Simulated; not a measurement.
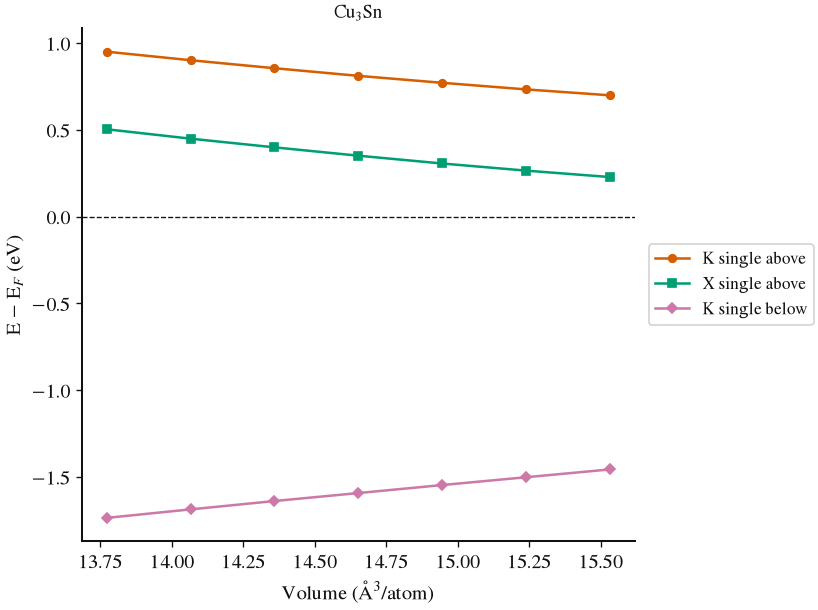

Levels at named k points against volume, from the Fermi level of each run. Each is named by its point, its degeneracy (spin aside) and its side of the Fermi level at the middle volume, where it is the nearest level on that side.

System: Cu3Sn, space group Fm-3m (No. 225), 4 atoms in the primitive cell. The cell is scaled at fixed shape and fractional positions; at the middle volume, cubic a = 6.166 Å. Level of theory: PBEsol, all-electron LAPW, no spin polarisation, no spin-orbit coupling, 8×8×8 k mesh, Fermi-Dirac smearing of 0.05 eV.

### How does each level move against the Fermi level from 13.77 Å³/atom to 15.53 Å³/atom?

K single above goes from +0.95 to +0.70 eV, X single above goes from +0.50 to +0.23 eV and K single below goes from −1.74 to −1.46 eV.

### Does any of these levels cross the Fermi level?

No: each stays on its side over the whole range; the nearest approach is 0.23 eV.

| volume | K single above (eV) | X single above (eV) | K single below (eV) |
| --- | --- | --- | --- |
| 13.77 Å³/atom | 0.95 | 0.50 | −1.74 |
| 14.07 Å³/atom | 0.90 | 0.45 | −1.69 |
| 14.36 Å³/atom | 0.85 | 0.40 | −1.64 |
| 14.65 Å³/atom | 0.81 | 0.35 | −1.59 |
| 14.95 Å³/atom | 0.77 | 0.31 | −1.55 |
| 15.24 Å³/atom | 0.73 | 0.27 | −1.50 |
| 15.53 Å³/atom | 0.70 | 0.23 | −1.46 |

Spin-orbit coupling is left out, which matters for Sn. The cell comes from a database of computed structures, and whether it is the stable form of this composition wasn't checked. The Fermi level is that of this mesh and smearing. The pressure runs from 1 to −11 GPa along the series.

Cost: 7 timed runs behind this (PBEsol single point; inputs of 4 atoms) needed 13 to 15 s of wall time each (median 14 s), on 2 threads of Arm Neoverse V2. Launch command: `dft run input.yaml --threads 2 --pin off --max-ram 8192MiB --backend cpu --events-out ev --progress --plain --runs-dir out`. The hosts were shared, so the times are rough. The program was a development build.
